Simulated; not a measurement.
# BiTe (Fm-3m): convergence with smearing width

Aim: find how far smearing width must go before the results for BiTe settle, at PBE. This setting moves, with any that are tied to it; all else stays.

Everything below comes from runs of the program. Logs are shortened: lines on timing, memory, paths and dates and some standing lists are left out, and cuts for length are marked.

### Step 1. The crystal as given

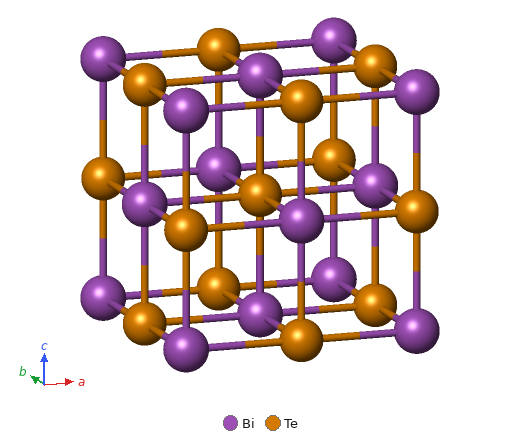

The structure, seen slightly off an axis (bismuth purple, tellurium orange).

### Step 2. With smearing width 0.3 eV

input.yaml reads:

```yaml
crystal:
  lattice:
    - [0.0, 3.235, 3.235]
    - [3.235, 0.0, 3.235]
    - [3.235, 3.235, 0.0]
  atoms:
    - { symbol: Bi, position: [0.0, 0.0, 0.0] }
    - { symbol: Te, position: [0.5, 0.5, 0.5] }
hamiltonian:
  xc: pbe
  pseudopotentials: { kind: nc, accuracy: standard }
kpoints:
  mp_grid: { grid: [6, 6, 6] }
scf:
  occupations: { method: methfessel_paxton, width: 0.3 }
output:
  forces: true
  stress: true
  eigenvalues: true
```

Potentials or basis: PseudoDojo standard (PBE files).

On the command line:

```console
$ dft run input.yaml --threads 2 --pin off --max-ram 5632MiB --backend cpu --events-out ev --progress --plain --runs-dir out
```

Standard output:

```text
Warning: RAYON_NUM_THREADS=2 ignored (pool sized by the plan → 2); use --threads N
Engine: dft, x86_64-unknown-linux-gnu
Pseudopotentials: kind: nc
Pseudopotential: Bi, nc, valence charge 15, recommended cutoff 897.975746 eV (normal), Bi.nc.paw (PseudoDojo's, or run here from an input of PseudoDojo's; its table is named by hamiltonian.pseudopotentials.accuracy)
Pseudopotential: Te, nc, valence charge 16, recommended cutoff 1120 eV (normal), Te.nc.paw (PseudoDojo's, or run here from an input of PseudoDojo's; its table is named by hamiltonian.pseudopotentials.accuracy)
Functional definition: PBE
  parameter kappa = 0.804
  parameter beta = 0.06672455060314922
  exchange = pbe_x(kappa = kappa, mu = beta*pi^2/3)
  correlation = pbe_c(beta = beta)
Crystal: 2 atoms, lattice volume = 67.710 Å³
Basis set: ecut = 1120 eV, 5769 PW (Γ), exchange–correlation on 100×100×100 points (8 copies of the dense FFT grid, shifted against one another)
Bands: 20, of which v1, the nominal top of the filled ones, is band 16 counted from 1 (15 counted from 0)
Symmetry: 48 space group operations
Space group: Fm-3m (ITA 225), of the structure as read, at distance tolerance 4.1e-5 Å
k-points: 16 of 216
Non-local potential: Bi, projectors of the file, l = 0: 3, l = 1: 2, l = 2: 2, l = 3: 1
Non-local potential: Te, projectors of the file, l = 0: 3, l = 1: 2, l = 2: 2, l = 3: 2
Initial density: superposition of atomic densities (chi_scale 0.1, normalization cell, long waves kept (reshape's long-wave potential 0.00 eV rms))
Initial wavefunctions: pseudopotential atomic-orbital guess
Functional: x = pbe(κ = 0.804, μ = 0.2195149727645171), c = pbe(β = 0.06672455060314922)
SCF iter   1: F=—  HF=-5077.412875 eV  |F-HF|=—  |Δ(HF+E_count)|=         —  Δρ=9.86e-3  dr2=6.77e-2  ethr=3.10e-3  ⟨swp⟩=5.6  Hψ=1439  notcnv=0
preconditioner: auto → Kerker (q_TF=auto, 2.395 Å⁻¹)  [metal: Δε(μ)=0.139 eV  Ē_g=9.465 eV  σ=0.300 eV  W_gap=0.37  n_scr=14 (ndim 8)  ℏωp=15.0 eV  f_vac=0.001  D(μ)=2.02/eV (n_scr^D=14)]
SCF iter   2: F=—  HF=-5077.413723 eV  |F-HF|=—  |Δ(HF+E_count)|=   8.48e-4  S|Δr|=    0.00e0  Δρ=6.44e-3  dr2=2.89e-2  ethr=2.18e-4  ⟨swp⟩=1.1  Hψ=449  notcnv=0
SCF iter   3: F=—  HF=-5077.415428 eV  |F-HF|=—  |Δ(HF+E_count)|=   1.70e-3  S|Δr|=    0.00e0  Δρ=1.01e-3  dr2=4.62e-4  ethr=9.31e-5  ⟨swp⟩=2.8  Hψ=580  notcnv=0
SCF iter   4: F=—  HF=-5077.415717 eV  |F-HF|=—  |Δ(HF+E_count)|=   2.90e-4  S|Δr|=    0.00e0  Δρ=3.26e-4  dr2=6.81e-5  ethr=1.49e-6  ⟨swp⟩=2.0  Hψ=566  notcnv=0
SCF iter   5: F=—  HF=-5077.415688 eV  |F-HF|=—  |Δ(HF+E_count)|=   2.91e-5  S|Δr|=    0.00e0  Δρ=1.10e-4  dr2=1.62e-5  ethr=2.20e-7  ⟨swp⟩=2.9  Hψ=582  notcnv=0
SCF iter   6: F=—  HF=-5077.415706 eV  |F-HF|=—  |Δ(HF+E_count)|=   1.73e-5  S|Δr|=    0.00e0  Δρ=2.77e-5  dr2=4.50e-7  ethr=5.22e-8  ⟨swp⟩=2.0  Hψ=409  notcnv=0
SCF iter   7: F=-5077.415706 eV  HF=-5077.415706 eV  |F-HF|=5.83e-9  |Δ(HF+E_count)|=   3.09e-7  S|Δr|=    0.00e0  Δρ=3.35e-6  dr2=4.34e-9  ethr=3.23e-10  ⟨swp⟩=8.1  Hψ=1749  notcnv=0
SCF 1 converged in 7 iterations: F = -5077.415706 eV  dr2 = 4.34e-9
SCF converged after 7 iterations
Stability not checked: this state was not tested for a lower state beside it, because cold or Methfessel-Paxton smearing, or corrected tetrahedra, fill the levels in a way that the test cannot read (fill_not_monotonic; see scf.lower_state_search)
Free energy (F): -5077.415706 eV
Harris-Foulkes:  -5077.415706 eV  (|F-HF|=5.83e-9)
Internal energy: -5077.400987 eV  (E = F + TS)
E sigma→0 (E₀):  -5077.412026 eV
Entropy (-TS):   -0.014719 eV (-7.359 meV/atom)
Fermi energy:    9.969850 eV
--- Per-component energies (eV) ---
  E_band       = -357.367348
  E_kinetic    = 2613.982497
  E_local      = -3365.452369  (includes V_loc(G=0)·N_el)
  E_nonlocal   = -1221.729410
  E_hartree    = 1182.677943
  E_xc         = -1250.723922
  E_vxc        = -749.522847  (∫ρ·V_xc dr)
  E_ewald      = -3036.155726
  E_smearing   = -0.014719  (= −TS)
  E_closure    = 0.000000  (closes the sum)
  Σ components = -5077.415706   (vs F -5077.415706, Δ=0.00e0)
--- Forces (eV/Å), atoms counted from 1 ---
  atom   1  Bi    -0.00000000    -0.00000000     0.00000000
  atom   2  Te     0.00000000    -0.00000000    -0.00000000
  max |Σ_I F_I| component: 4.34e-28 eV/Å
--- Stress (GPa, compression-positive) ---
        0.780162       0.000000       0.000000
        0.000000       0.780162      -0.000000
       -0.000000       0.000000       0.780162
  P = ⅓ Tr σ = 0.7802 GPa (7.802 kbar)
--- Band table (eV; the first three rows and the last of 16) ---
  k-point 0: bands = ["-27.2582", "-27.2582", "-27.2582", "-27.2572", "-27.2572", "-13.0998", "-13.0998", "-13.0987", "-13.0987", "-13.0987", "-3.4870", "1.9003", "7.4918", "7.4918", "7.4918", "12.1894", "12.1894", "12.1894", "14.7344", "14.7344"]
  k-point 1: bands = ["-27.2582", "-27.2581", "-27.2581", "-27.2572", "-27.2572", "-13.1011", "-13.1011", "-13.0983", "-13.0971", "-13.0971", "-3.2400", "1.3149", "7.5751", "7.5751", "7.7197", "11.2176", "11.3538", "11.3538", "14.6011", "15.2270"]
  k-point 2: bands = ["-27.2580", "-27.2580", "-27.2580", "-27.2570", "-27.2570", "-13.1040", "-13.1040", "-13.0975", "-13.0935", "-13.0935", "-2.5198", "0.0210", "7.8465", "7.8465", "8.1240", "9.8990", "10.0782", "10.0782", "15.5152", "16.6038"]
  k-point 15: bands = ["-27.2582", "-27.2577", "-27.2574", "-27.2574", "-27.2569", "-13.1114", "-13.0989", "-13.0985", "-13.0920", "-13.0885", "-1.4262", "-0.5129", "4.7039", "5.4968", "7.4598", "11.0289", "13.3122", "14.1770", "14.4722", "16.7053"]
```

Run time: 5.6 s. Hardware: 2 threads of Intel Xeon Platinum 8259CL at 2.50GHz (Skylake/Cascade Lake), shared host; peak memory 0.5 GiB.

Results:

| Item | Value |
| --- | --- |
| Free energy | -5077.4157 eV |
| Pressure | 0.8 GPa |
| Band gap on the k mesh | none (metal or under the smearing width) |

### Step 3. With smearing width 0.2 eV

input.yaml, as its differences from that of step 2:

```diff
@@ -14,3 +14,3 @@
 scf:
-  occupations: { method: methfessel_paxton, width: 0.3 }
+  occupations: { method: methfessel_paxton, width: 0.2 }
 output:
```

Potentials or basis: PseudoDojo standard (PBE files).

On the command line:

```console
$ dft run input.yaml --threads 2 --pin off --max-ram 5632MiB --backend cpu --events-out ev --progress --plain --runs-dir out
```

Wall time 2.1 s (2 threads of Intel Xeon Platinum 8259CL at 2.50GHz (Skylake/Cascade Lake), shared host); peak memory 0.49 GiB.

Results:

```
Free energy            : -5077.4109 eV
Pressure               : 0.8 GPa
Band gap on the k mesh : none (metal or under the smearing width)
```

### Step 4. With smearing width 0.15 eV

input.yaml, as its differences from that of step 3:

```diff
@@ -14,3 +14,3 @@
 scf:
-  occupations: { method: methfessel_paxton, width: 0.2 }
+  occupations: { method: methfessel_paxton, width: 0.15 }
 output:
```

On the command line:

```console
$ dft run input.yaml --threads 2 --pin off --max-ram 5632MiB --backend cpu --events-out ev --progress --plain --runs-dir out
```

It took 2.1 s on 2 threads of Intel Xeon Platinum 8259CL at 2.50GHz (Skylake/Cascade Lake), shared host; peak memory 0.49 GiB.

What came out:

```
Free energy            : -5077.4094 eV
Pressure               : 0.9 GPa
Band gap on the k mesh : none (metal or under the smearing width)
```

### Step 5. With smearing width 0.1 eV

input.yaml, as its differences from that of step 4:

```diff
@@ -14,3 +14,3 @@
 scf:
-  occupations: { method: methfessel_paxton, width: 0.15 }
+  occupations: { method: methfessel_paxton, width: 0.1 }
 output:
```

On the command line:

```console
$ dft run input.yaml --threads 2 --pin off --max-ram 5632MiB --backend cpu --events-out ev --progress --plain --runs-dir out
```

Wall time 2.1 s (2 threads of Intel Xeon Platinum 8259CL at 2.50GHz (Skylake/Cascade Lake), shared host); peak memory 0.48 GiB.

Results:

| Quantity | Value |
| --- | --- |
| Free energy | -5077.4084 eV |
| Pressure | 0.9 GPa |
| Band gap on the k mesh | none (metal or under the smearing width) |

### Step 6. With smearing width 0.05 eV

input.yaml, as its differences from that of step 5:

```diff
@@ -14,3 +14,3 @@
 scf:
-  occupations: { method: methfessel_paxton, width: 0.1 }
+  occupations: { method: methfessel_paxton, width: 0.05 }
 output:
```

Potentials or basis: PseudoDojo standard (PBE files).

On the command line:

```console
$ dft run input.yaml --threads 2 --pin off --max-ram 5632MiB --backend cpu --events-out ev --progress --plain --runs-dir out
```

Wall time 1.9 s (2 threads of Intel Xeon Platinum 8259CL at 2.50GHz (Skylake/Cascade Lake), shared host); peak memory 0.49 GiB.

Results (log left out):

| Property | Result |
| --- | --- |
| Free energy | -5077.4079 eV |
| Pressure | 1.0 GPa |
| Band gap on the k mesh | none (metal or under the smearing width) |

### Step 7. With smearing width 0.025 eV

input.yaml, as its differences from that of step 6:

```diff
@@ -14,3 +14,3 @@
 scf:
-  occupations: { method: methfessel_paxton, width: 0.05 }
+  occupations: { method: methfessel_paxton, width: 0.025 }
 output:
```

On the command line:

```console
$ dft run input.yaml --threads 2 --pin off --max-ram 5632MiB --backend cpu --events-out ev --progress --plain --runs-dir out
```

Wall time 1.9 s (2 threads of Intel Xeon Platinum 8259CL at 2.50GHz (Skylake/Cascade Lake), shared host); peak memory 0.49 GiB.

It converged, with:

```yaml
Free_energy: -5077.4081 eV
Pressure: 1.0 GPa
Band_gap_on_the_k_mesh: none (metal or under the smearing width)
```

### Step 8. With smearing width 0.01 eV

input.yaml, as its differences from that of step 7:

```diff
@@ -14,3 +14,3 @@
 scf:
-  occupations: { method: methfessel_paxton, width: 0.025 }
+  occupations: { method: methfessel_paxton, width: 0.01 }
 output:
```

On the command line:

```console
$ dft run input.yaml --threads 2 --pin off --max-ram 5632MiB --backend cpu --events-out ev --progress --plain --runs-dir out
```

It took 1.9 s on 2 threads of Intel Xeon Platinum 8259CL at 2.50GHz (Skylake/Cascade Lake), shared host; peak memory 0.49 GiB.

The run converged. Its results:

```
Free energy            : -5077.4080 eV
Pressure               : 1.0 GPa
Band gap on the k mesh : none (metal or under the smearing width)
```

### Step 9. With smearing width 0.005 eV

input.yaml, as its differences from that of step 8:

```diff
@@ -14,3 +14,3 @@
 scf:
-  occupations: { method: methfessel_paxton, width: 0.01 }
+  occupations: { method: methfessel_paxton, width: 0.005 }
 output:
```

Potentials or basis: PseudoDojo standard (PBE files).

On the command line:

```console
$ dft run input.yaml --threads 2 --pin off --max-ram 5632MiB --backend cpu --events-out ev --progress --plain --runs-dir out
```

Wall time 2 s (2 threads of Intel Xeon Platinum 8259CL at 2.50GHz (Skylake/Cascade Lake), shared host); peak memory 0.49 GiB.

Results (log left out):

| Item | Value |
| --- | --- |
| Free energy | -5077.4080 eV |
| Pressure | 1.0 GPa |
| Band gap on the k mesh | none (metal or under the smearing width) |

### Step 10. The series at a glance

```
smearing width  energy less the tightest run, at zero smearing (meV/atom)  pressure (GPa)  SCF cycles  CPU time (s)  peak memory (GiB)
        0.3 eV                                                      -2.02            0.78           7           4.1                0.5
        0.2 eV                                                      -0.49            0.84           7             4               0.49
       0.15 eV                                                      -0.22            0.87           7             4               0.49
        0.1 eV                                                       0.03            0.90           7             4               0.48
       0.05 eV                                                       0.00            0.98           6           3.7               0.49
      0.025 eV                                                      -0.03            1.02           6           3.7               0.49
       0.01 eV                                                      -0.02            1.03           6           3.8               0.49
      0.005 eV                                                       0.00            1.02           6           3.8               0.49
```

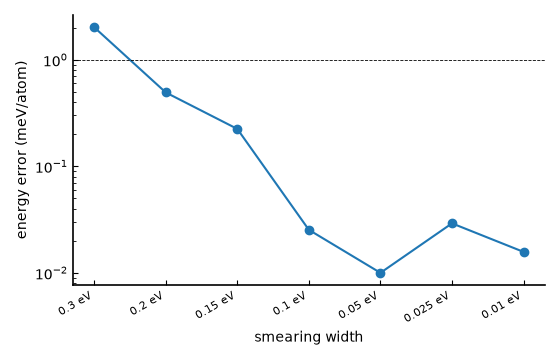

Size of the energy error against the tightest run, which is left out; errors under 0.01 meV/atom are drawn at 0.01, and the dashed line marks 1 meV/atom.

Against the tightest run, the energy stays within 1 meV/atom from 0.2 eV on; the pressure stays within 0.1 GPa from 0.05 eV on. Narrower smearing needs a denser k mesh, so at a fixed mesh the narrowest width isn't the most accurate. The tightest run that finished is the yardstick and may itself not be fully converged.

Caveats: spin-orbit coupling is left out, which moves the levels of the heavy elements.
